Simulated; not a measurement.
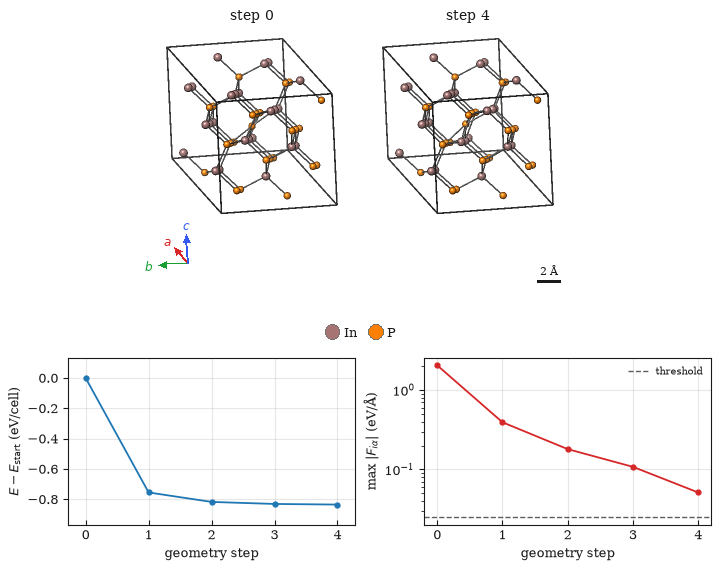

First and last geometry of a relaxation of a defect cell of composition In₂₄P₂₅, with the history of the run. The picture is a ball-and-stick view of the cell of the calculation (origin shifted), seen from a free direction.

Case: P interstitial, charge +0, atoms relaxed at the host's cell.

Method: DFT PBE, scalar-relativistic, plane waves, PAW. Set-up: plane-wave cutoff 420 eV; k-point mesh 2 × 2 × 2; occupations gaussian; smearing width 0.01 eV; mesh shifted by (0.5, 0.5, 0.5); collinear spin; atoms relaxed in a fixed cell; force threshold 0.025 eV/Å; at most 45 steps.

What do the curves and the structures tell?

The run was cut off at its time limit before it had confirmed the relaxation, so the last structure need not be the relaxed one. After 4 geometry steps the energy has fallen by 0.835 eV per cell of the calculation. The largest force component goes from 2 to 0.051 eV/Å. The largest move is that of a P atom, 0.27 Å along [1 1 1]. By element the largest moves are P 0.27 Å, In 0.19 Å. The cell stays as it was. Among the contacts that change: In–P 2.478 → 2.731 Å, In–P 2.578 → 2.719 Å, In–P 2.587 → 2.544 Å, In–P 2.578 → 2.616 Å. Bond angles that change, for instance: In–P–P 177.2° → 165.0°, P–In–P 148.9° → 139.0°, P–In–P 109.3° → 102.5°. Cost: 12 min on 4 threads of Arm Neoverse V1, on a shared host, peak memory 4.6 GiB.
